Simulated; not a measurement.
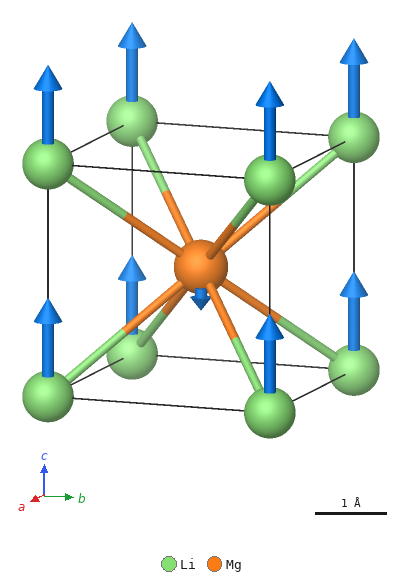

The lowest optical mode of a crystal of LiMg, space group Pm-3m (No. 221), at the zone centre. The blue arrows are the displacements of the atoms (eigenvector over the root of the mass), of arbitrary overall length and sign. A ball-and-stick model of the cell of the calculation, seen slightly off an axis.

Method: DFT LDA, scalar-relativistic, plane waves, PAW. Settings: plane-wave cutoff 420 eV; k-point mesh 12 × 12 × 12; occupations fermi dirac; smearing width 0.15 eV; no spin polarisation.

The frequencies depend somewhat on the k-mesh and the smearing.

### Is this crystal at a minimum with respect to the drawn distortion?

Yes: this softest mode has a real frequency, and so have all others here. That speaks for this wave vector alone: the rest of the zone isn't judged here. This is the T₁u mode (triply degenerate; one member of the set is drawn) at 41.0 meV, the only optical level, infrared-active by symmetry. The Li sublattice moves against the Mg sublattice, along c; the kinetic energy is shared as Li 78 %, Mg 22 %. In this calculation the crystal has no gap, so free carriers would screen its infrared response.

Timing: the LDA phonon run behind this took 14 s of wall time on one thread (processor not recorded). The program was a development build.
